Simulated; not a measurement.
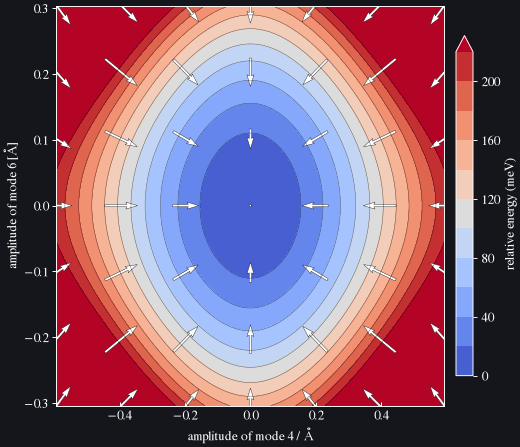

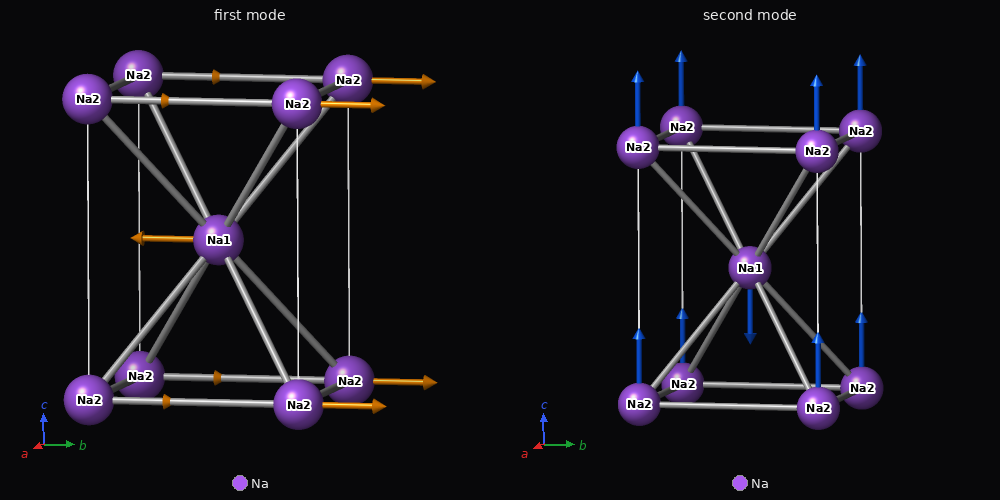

Energy landscape of Na (I4/mmm, No. 139; 2 atoms in the cell). The energy is mapped over two normal modes frozen in (zone-centre modes of the 2-atom cell of this scan, which folds in the wave vector (1/2, 1/2, 1/2) of the primitive cell). The first coordinate is: amplitude of mode 4 (100 cm⁻¹), largest displacement; the second: amplitude of mode 6 (139 cm⁻¹), largest displacement. Nothing is relaxed (the cell and all other modes fixed). The grid has 7 × 7 points; 16 points were computed and 33 follow by symmetry. Points are written as (first, second). Energies are in meV per cell, from the lowest grid point. Level of theory: DFT LDA, scalar-relativistic, plane waves, PAW. Settings: cutoff 520 eV, k-mesh 12×12×10 in the order of the run's cell vectors, gaussian smearing 0.15 eV, no spin polarisation.

The picture shows filled contours, arrows along the force (downhill), their lengths compressed, one colour for all values above the top of the scale. Between grid points the surface is interpolated. The second picture is the structure at the lowest point

> Where are the wells?

The lowest grid point is at (0.000 Å, 0.000 Å). No other kind of well shows on this grid. The highest grid point, (−0.593 Å, −0.304 Å), lies 484 meV above the lowest.

Each point was launched as `dft run input.yaml --threads 1 --pin off --max-ram 2048MiB --backend cpu --events-out ev --progress --plain --runs-dir out`. Time for the 16 points that were run: 10 min on 1 thread of Arm Neoverse N1, with other jobs on the host.
